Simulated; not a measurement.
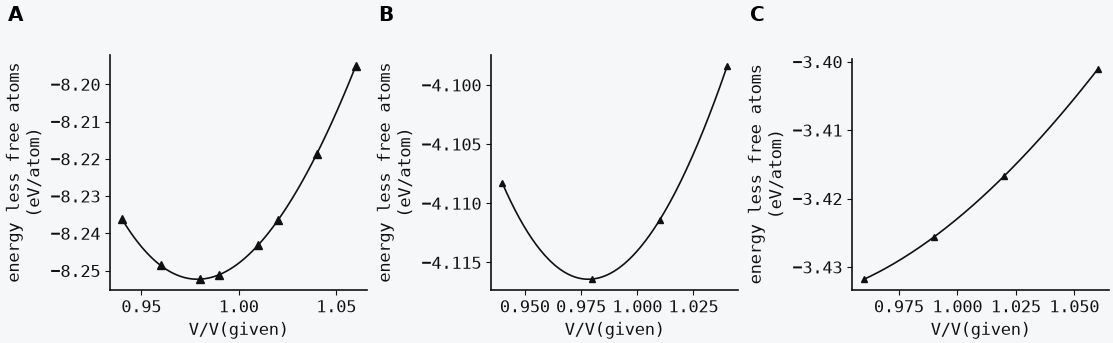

Each panel shows the energy less free atoms against V/V(given) for one of these solids: Li₃Sb, Fm-3m (No. 225), 17.6 Å³/atom; Se, P3_121 (No. 152), 27.3 Å³/atom; WS₂, R3m (No. 160), 17.7 Å³/atom.

Calculation: periodic Kohn-Sham DFT of a crystal at fixed atoms, scaled to the stated factor times the given cell; pressure positive in compression, energy less spherical unpolarised free atoms. Level: LDA.

Question: Which panel belongs to which solid?

Answer: A is WS₂ (energy less free atoms from −8.2523 eV/atom to −8.1951 eV/atom, V0 17.37 Å³/atom, B0 177 GPa); B is Se (energy less free atoms from −4.1164 eV/atom to −4.0984 eV/atom); C is Li₃Sb (energy less free atoms from −3.4318 eV/atom to −3.4011 eV/atom).

For Li₃Sb, limits of the calculation: no spin-orbit coupling on heavy atoms; the volumes run don't bracket the minimum of the energy, so any equilibrium value is extrapolated.

For Se, limits of the calculation: the atomic fractions, and in a volume scan the shape, are frozen while scaling, which makes layered, chain and framework solids too stiff.

For WS₂, limits of the calculation: no spin-orbit coupling on heavy atoms; the atomic fractions, and in a volume scan the shape, are frozen while scaling, which makes layered, chain and framework solids too stiff.

Cost: 16 timed runs behind this (inputs of 3 to 4 atoms) needed 13 s to 5.9 min of wall time each (median 3.2 min), on one thread of Arm Neoverse V1 or Arm Neoverse V2. Launch command of the longest: `dft run input.yaml --threads 1 --pin off --max-ram 6144MiB --backend cpu --events-out ev --progress --plain --runs-dir out`. The hosts were shared, and the program was a development build.
